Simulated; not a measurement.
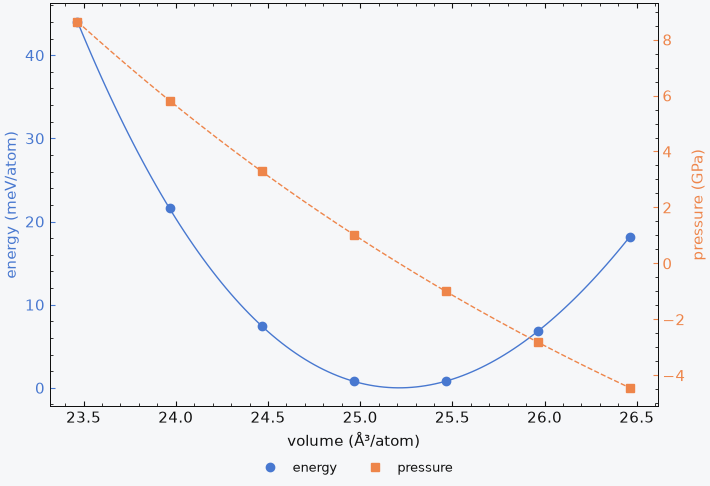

Plotted: energy and pressure against volume for Te₂Mo, space group P6_3/mmc (No. 194).

The given structure:
```yaml
crystal:
  lattice:
    - [3.51820, 0.00000, 0.00000]
    - [-1.75910, 3.04685, 0.00000]
    - [0.00000, 0.00000, 13.97360]
  atoms:
    - { symbol: Te, position: [0.66667, 0.33333, 0.37900] }
    - { symbol: Te, position: [0.33333, 0.66667, 0.87900] }
    - { symbol: Te, position: [0.66667, 0.33333, 0.12100] }
    - { symbol: Te, position: [0.33333, 0.66667, 0.62100] }
    - { symbol: Mo, position: [0.66667, 0.33333, 0.75000] }
    - { symbol: Mo, position: [0.33333, 0.66667, 0.25000] }
```

How it was computed, with an electronic-structure code: plane-wave DFT, no spin polarisation; energies at scaled volumes of the given cell, shape and fractions fixed, counted from the fit's minimum, third-order Birch-Murnaghan fit. Level: r2SCAN with rVV10.

k mesh 9×9×2; occupations Fermi–Dirac; smearing width 0.05 eV; potentials built-in PAW; wave cutoff 500 eV; density cutoff 2500 eV.

Question: Give the fitted equation-of-state parameters.

Answer: A third-order Birch–Murnaghan fit gives V0 = 25.21 Å³/atom, B0 = 102 GPa and B′ = 4.5.

Question: How does the pressure vary with volume?

Answer: It falls from 8.64 GPa at volume 23.47 Å³/atom to −4.45 GPa at 26.46 Å³/atom, and changes sign near 25.22 Å³/atom.

Note: the atomic fractions, and in a volume scan the shape, are frozen while scaling, which makes layered, chain and framework solids too stiff.

The run behind this (6 atoms in its input) took 1.7 min (wall time) on 2 threads of Arm Neoverse V1. The host was shared, so the time is rough. The program was a development build.
